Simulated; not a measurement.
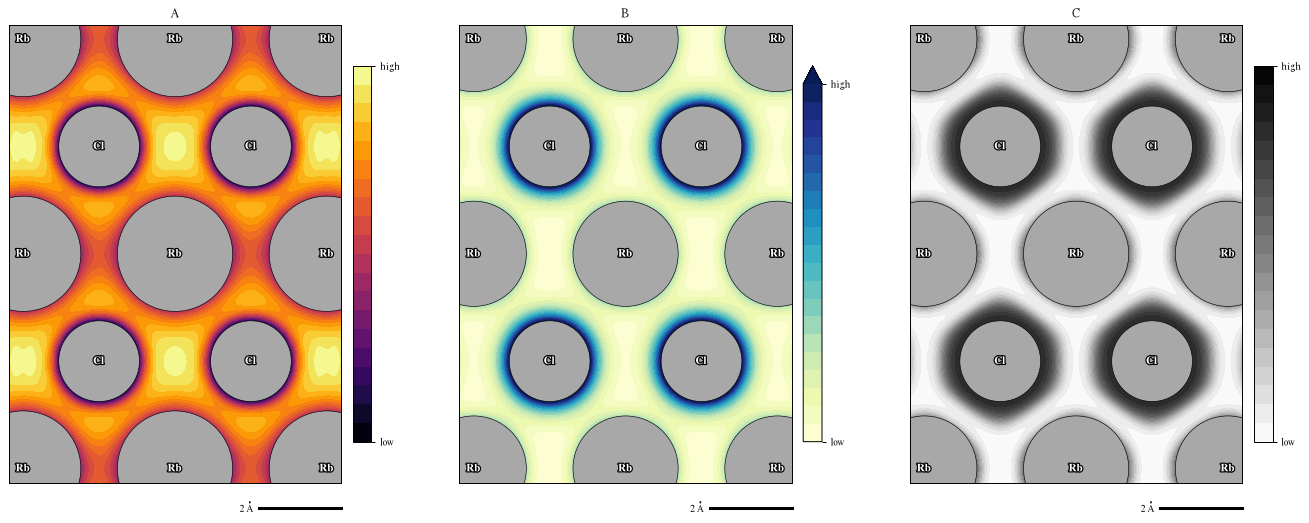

RbCl: 3 fields on the (110) plane of the calculation cell, with unlabelled colour scales. Grey discs cover the atomic cores.

Space group Pm-3m; a structure from a database of computed crystals, not necessarily the ambient phase; changed on purpose from its base cell (mode 4 frozen in at +0.000 Å, equal normal strain along x, y and z -0.0250); computed pressure about 2 GPa in this cell.

These are results of DFT LDA, scalar-relativistic, plane waves, PAW, not measurements.

Match the panels to the quantities (electron localisation function, electrostatic potential energy of an electron and valence pseudo-density).

Panel A: electrostatic potential energy of an electron (low next to the atoms, rising into the space between them). Panel B: valence pseudo-density. Panel C: electron localisation function. From the grid: Rb–Cl (3.20 Å): ρ at the midpoint is about 0.1 e/Å³; the ELF is about 0.05 at the midpoint: an ionic contact with no shared pair.

Timing: the LDA single point behind this (4 atoms in its input) took 1.9 s (wall time) on one thread of Intel Xeon 6975P-C (Granite Rapids), with a peak memory of 0.4 GiB. The host was shared, and the program was a development build.
